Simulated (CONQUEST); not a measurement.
Ti$_{3}$AlN: single-point calculation at one volume of an equation of state

The run: single-point calculation at one volume of an equation of state of Ti$_{3}$AlN (5 atoms in the cell). Method and program: Kohn-Sham DFT of a periodic cell, PBE, PseudoDojo NC PBE, no spin polarisation (CONQUEST 1.3).

The structure derives from a Materials Project entry. It belongs to a series of runs on one base structure; here: volume scaled by 1.0.

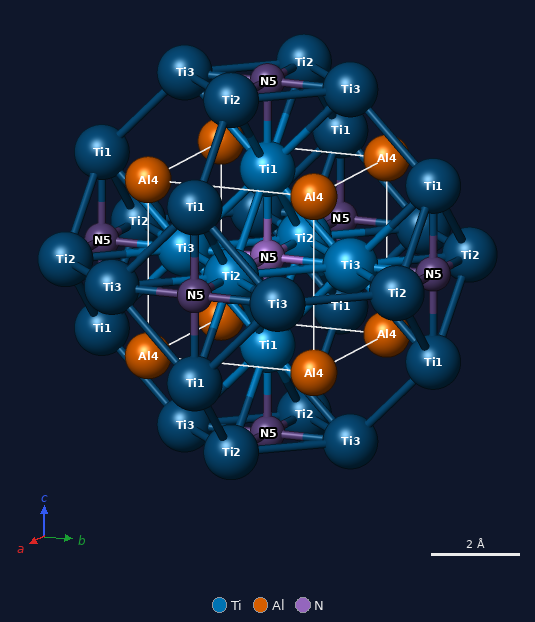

*The input geometry (ball-and-stick view of the cell of the calculation, seen slightly off an axis; neighbours outside the cell are drawn fainter; atoms are numbered from 1 in the order of the input).*

### Results in brief

- outcome: converged
- space group (tolerance 0.01 Å): Pm-3m (221)
- electrons treated: 44
- free energy: −5194.7417 eV
- Fermi energy: −7.185 eV
- gap on the k-point mesh: none (metallic)
- pressure: 3.63 GPa
- largest force (length of the vector): under 0.001 eV/Å
- hardware: 1 thread of Intel Xeon @ 2.50GHz (Skylake/Cascade Lake), 16 GiB of memory available, shared host
- wall time: 5.4 min
- peak memory: 1.6 GiB

### Remarks

Further notes kept with the run: readDiagInfo: matrix size is a prime number 83; readDiagInfo: prime: set block_size_c = block_size_r = 1.

### Input file
```
IO.Title Ti3AlN
IO.Coordinates coords.dat
IO.FractionalAtomicCoords T
IO.Iprint 2
IO.Iprint_init 1
General.NumberOfSpecies 3
General.PseudopotentialType hamann
AtomMove.TypeOfRun static
AtomMove.FullStress T
Grid.PointsAlongX 48
Grid.PointsAlongY 48
Grid.PointsAlongZ 48
DM.SolutionMethod diagon
Diag.MPMesh T
Diag.GammaCentred T
Diag.MPMeshX 7
Diag.MPMeshY 7
Diag.MPMeshZ 7
Diag.kT 0.00183747
minE.SCTolerance 1e-6
SC.MaxIters 100
IO.AtomChargeOutput T
%block ChemicalSpeciesLabel
1 47.880 Ti
2 26.980 Al
3 14.010 N
%endblock
```

Command:
```bash
OMP_NUM_THREADS=1 Conquest
```

### What the program printed
```
Simulation cell dimensions:     7.7800 a0 x     7.7800 a0 x     7.7800 a0

      Atomic coordinates (a0)
         Atom         X         Y         Z  Species
            1    3.8900    3.8900    0.0000        1
            2    0.0000    3.8900    3.8900        1
            3    3.8900    0.0000    3.8900        1
            4    0.0000    0.0000    0.0000        2
            5    3.8900    3.8900    3.8900        3

WARNING: matrix size is a prime number      83

WARNING: prime: set block_size_c = block_size_r = 1

         Monkhorst-Pack mesh:   7 x   7 x   7 gamma-centred
        This calculation includes non-local pseudopotentials,
         with a maximum core radius of      8.23709393

    Job title: Ti3AlN
    Job to be run: static calculation

    Ground state search:
      Support functions represented with PAO basis
      1:1 PAO to SF mapping
      Non-spin-polarised electrons
      Solving for the K matrix using diagonalisation
      Using Fermi-Dirac smearing

    Integration grid size:     48 x   48 x   48

    Integration grid spacing:  0.162 a0 x 0.162 a0 x 0.162 a0

    Number of species:  3
    --------------------------------------------------------
    |   #  mass (au)  Charge (e)  SF Rad (a0)  NSF  Label  |
    --------------------------------------------------------
    |   1     47.880      12.000        8.428   19  Ti     |
    |   2     26.980       3.000        8.428   13  Al     |
    |   3     14.010       5.000        5.673   13  N      |
    --------------------------------------------------------
          SCF tolerance:                 0.00000100
          SCF iterations:               100

    The functional used will be GGA PBE96

           radial cut-off to be used is taken to be max PAO cut-off radius for this species:    8.226919

           greatest ang. mom. for making density from PAOs:  2

           radial cut-off to be used is taken to be max PAO cut-off radius for this species:    8.237094

           greatest ang. mom. for making density from PAOs:  2

           radial cut-off to be used is taken to be max PAO cut-off radius for this species:    5.483972

           greatest ang. mom. for making density from PAOs:  2
    Minimum blocs/proc is     1728. Maximum blocs/proc is     1728
    set_atom_dens: In set_atomic_density, electrons :      44.000000000000
 matrix_size & matrix_size_padH =           83          83

    Screened ion int: energy:    -145.293179108612 Ha

    new_SC_potl: Starting.  Tolerance:  0.10000E-05

    PulayMixSC: Starting Pulay mixing, A_up =  0.500 A_dn =  0.500
    PulayMixSC: Spin non-polarised calculation.
          Harris-Foulkes Energy            :      -190.996239974784856 Ha
          GroundState Energy (E-(1/2)TS)   :      -190.996782929875366 Ha
          Free Energy (E-TS)               :      -190.997325884965875 Ha
          DFT Total Energy                 :      -190.667347097783278 Ha
          Total number of electrons        :        44.000000000001684
    PulayMixSC: Pulay iteration     1 residual:              0.54460E-02
          Harris-Foulkes Energy            :      -190.976615715279166 Ha
          GroundState Energy (E-(1/2)TS)   :      -190.977255548486880 Ha
          Free Energy (E-TS)               :      -190.977895381694623 Ha
          DFT Total Energy                 :      -190.649883866450722 Ha
          Total number of electrons        :        44.000051328588384
    PulayMixSC: Pulay iteration     2 residual:              0.58521E-02
          Harris-Foulkes Energy            :      -190.902608387285255 Ha
          GroundState Energy (E-(1/2)TS)   :      -190.903260850281612 Ha
          Free Energy (E-TS)               :      -190.903913313277940 Ha
          DFT Total Energy                 :      -190.901184931014939 Ha
          Total number of electrons        :        44.000062324502807
    PulayMixSC: Pulay iteration     3 residual:              0.53501E-03
          Harris-Foulkes Energy            :      -190.902664214886443 Ha
          GroundState Energy (E-(1/2)TS)   :      -190.903333072277690 Ha
          Free Energy (E-TS)               :      -190.904001929668937 Ha
          DFT Total Energy                 :      -190.899515475546480 Ha
          Total number of electrons        :        44.000090658356228
    PulayMixSC: Pulay iteration     4 residual:              0.57390E-03
          Harris-Foulkes Energy            :      -190.901917605130279 Ha
          GroundState Energy (E-(1/2)TS)   :      -190.902584330203979 Ha
          Free Energy (E-TS)               :      -190.903251055277678 Ha
          DFT Total Energy                 :      -190.901863588703691 Ha
          Total number of electrons        :        44.000094032216957
    PulayMixSC: Pulay iteration     5 residual:              0.74843E-04
          Harris-Foulkes Energy            :      -190.901904980736532 Ha
          GroundState Energy (E-(1/2)TS)   :      -190.902570450715189 Ha
          Free Energy (E-TS)               :      -190.903235920693874 Ha
          DFT Total Energy                 :      -190.901898905232827 Ha
          Total number of electrons        :        44.000094681996082
    PulayMixSC: Pulay iteration     6 residual:              0.28445E-04
          Harris-Foulkes Energy            :      -190.901903435888471 Ha
          GroundState Energy (E-(1/2)TS)   :      -190.902568886793603 Ha
          Free Energy (E-TS)               :      -190.903234337698706 Ha
          DFT Total Energy                 :      -190.901902739386344 Ha
          Total number of electrons        :        44.000096979063059
    PulayMixSC: Pulay iteration     7 residual:              0.81330E-05
          Harris-Foulkes Energy            :      -190.901903831666488 Ha
          GroundState Energy (E-(1/2)TS)   :      -190.902569315028984 Ha
          Free Energy (E-TS)               :      -190.903234798391452 Ha
          DFT Total Energy                 :      -190.901903820053747 Ha
          Total number of electrons        :        44.000097082675936
    PulayMixSC: Pulay iteration     8 residual:              0.17369E-05
          Harris-Foulkes Energy            :      -190.901903615643505 Ha
          GroundState Energy (E-(1/2)TS)   :      -190.902569110252415 Ha
          Free Energy (E-TS)               :      -190.903234604861353 Ha
          DFT Total Energy                 :      -190.901903612113671 Ha
          Total number of electrons        :        44.000098650828321
    PulayMixSC: Pulay iteration     9 residual:              0.77914E-06
    PulayMixSC: Reached SCF tolerance of  0.77914E-06 after      9 iterations
      | Number of electrons      =        44.000099
      |* band energy as 2Tr[K.H] =       -49.598270151248329 Ha
      |  screened ion-ion energy =      -145.293179108612378 Ha
      |  Ha correction           =         0.546393094783219 Ha
      |  XC correction           =         3.443140277296604 Ha
      | GS Energy as E-(1/2)TS   =      -190.902569110252415 Ha
      | Free Energy as E-TS      =      -190.903234604861353 Ha
      |* Harris-Foulkes energy   =      -190.901903615643505 Ha
      |* DFT total energy        =      -190.901903612113671 Ha
      |  estimated accuracy      =        -0.000000003529834 Ha

    force: Forces on atoms (Ha/a0)
    force:  Atom   X              Y              Z
    force:     1   0.0000000000  -0.0000000000  -0.0000000000
    force:     2   0.0000000000   0.0000000000   0.0000000000
    force:     3  -0.0000000000   0.0000000000  -0.0000000000
    force:     4   0.0000000000   0.0000000000  -0.0000000000
    force:     5  -0.0000000000  -0.0000000000  -0.0000000000

    force: Maximum force :        0.00000000(Ha/a0) on atom         1 in z direction
    force: Force Residual:        0.00000000 Ha/a0
    force: Total stress:         -3.63339013     0.00000000     0.00000000 GPa
                             0.00000000    -3.63338962     0.00000000
                             0.00000000     0.00000000    -3.63338986
    force: Average pressure:      3.63338987 GPa

    force: Finished force
    get_E_and_F: Change in energy during last step of electronic optimisation:  0.21602E-06

    BIBLIOGRAPHY: Please consider citing the following references in the conquest.bib file

    CONQUEST:         Bowler2002pt, Miyazaki2004, Nakata2020
    Basis:            Bowler2019
    DM:               Bowler:2006xr
    Pseudopotentials: Hamann2013, Bowler2019
    XC functional:    Perdew1996

    Warnings written to file Conquest_warnings; please check
```
